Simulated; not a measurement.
Given this structure:

```yaml
crystal:
  lattice:
    - [3.93100, 0.00000, 0.00000]
    - [0.00000, 3.93100, 0.00000]
    - [0.00000, 0.00000, 3.73445]
  atoms:
    - { symbol: Na, position: [0.00000, 0.00000, 0.00000] }
    - { symbol: Ta, position: [0.50000, 0.50000, 0.50000] }
    - { symbol: O, position: [0.50000, 0.50000, 0.00000] }
    - { symbol: O, position: [0.00000, 0.50000, 0.50000] }
    - { symbol: O, position: [0.50000, 0.00000, 0.50000] }
```

Say what kind of structure these coordinates give.

Answer. The structure is one of NaTaO3. Space group: P4/mmm (No. 123). Lattice: primitive tetragonal. Cell content 1 Na, 1 Ta, 3 O; Z = 1. About every Na there are twelve O in a cuboctahedral arrangement at 2.71 to 2.78 Å. Ta is linked to six O in an octahedral arrangement at 1.87 to 1.97 Å. O is linked to four Na and two Ta in a distorted octahedral arrangement (2.71 to 2.78 Å to Na, 1.87 to 1.97 Å to Ta). Some metal-metal contacts may not be counted. The bonds build a three-dimensional framework.

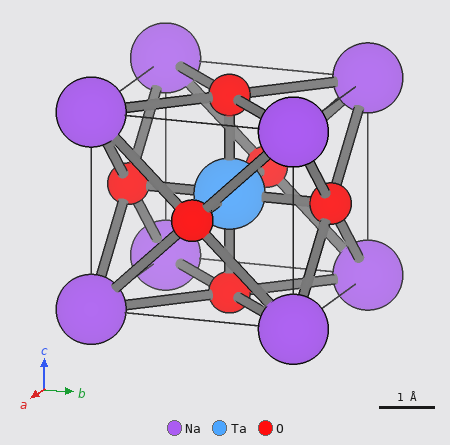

Crystal structure, ball-and-stick style, seen slightly off an axis. The parallelepiped is the conventional unit cell. Colours: sodium purple, tantalum blue, oxygen red.

Provenance: a structure as deposited in the Crystallography Open Database. The cell was then strained or its atoms displaced on purpose. A calculation with the program used it as input.

At this level of theory the cell isn't at rest (compressed, at 21 GPa), so its distances can differ from those at equilibrium, the more so the softer the solid.

The PBE single point behind this (5 atoms in its input) took 10 s of wall time on one thread (processor not recorded). The program was a development build.
